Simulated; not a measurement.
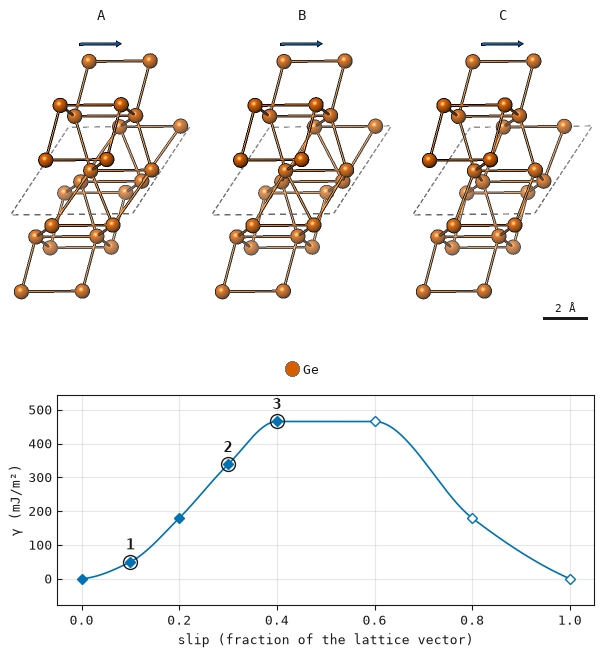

Energy scan for crystalline Ge (I4_1/amd), in which the crystal above a cut along the (−1 1 0) plane of the conventional cell (between a plane of Ge below and one of Ge above, 1.82 Å apart) is slid rigidly by fractions of an in-plane lattice vector 2.82 Å long (a generalised stacking fault). One cut stands in each cell, which starts 14.6 Å high; nothing is relaxed, and the dashed outline marks the cut, the arrow on top the direction of slip. The frames are shuffled; the numbered points of the plot belong to them. Hollow markers are points alike by symmetry, not computed again. A ball-and-stick model of the layers on both sides of the cut, seen obliquely from above.

Level of theory: DFT r2SCAN, scalar-relativistic, plane waves, PAW. Set-up: plane-wave cutoff 500 eV; k-point mesh 22 × 16 × 4; occupations gaussian; smearing width 0.15 eV; no spin polarisation. Energies (free energies at the smearing named) are counted from the relaxed crystal.

Which frame belongs to which numbered point?

Point 1 is frame C (the slip 0.10, 50 mJ/m²); 2 is frame B (the slip 0.30, 338 mJ/m²); 3 is frame A (the slip 0.40, 465 mJ/m²). The curve starts and ends at zero, since a full lattice vector restores the crystal. Its highest computed point is 465 mJ/m² at slip 0.40 and 0.60. The points are too sparse to place its extrema closely. Relaxation across the fault would lower the values.

Timing: 5 of the runs behind this (r2SCAN single point; inputs of 8 atoms) took 2 to 3.6 min of wall time each (median 2.9 min), on 2 threads of Intel Xeon 6975P-C (Granite Rapids). Launch command: `dft run input.yaml --threads 2 --pin off --max-ram 5120MiB --backend cpu --events-out ev --progress --plain --runs-dir out`. The hosts were shared, and the program was a development build.
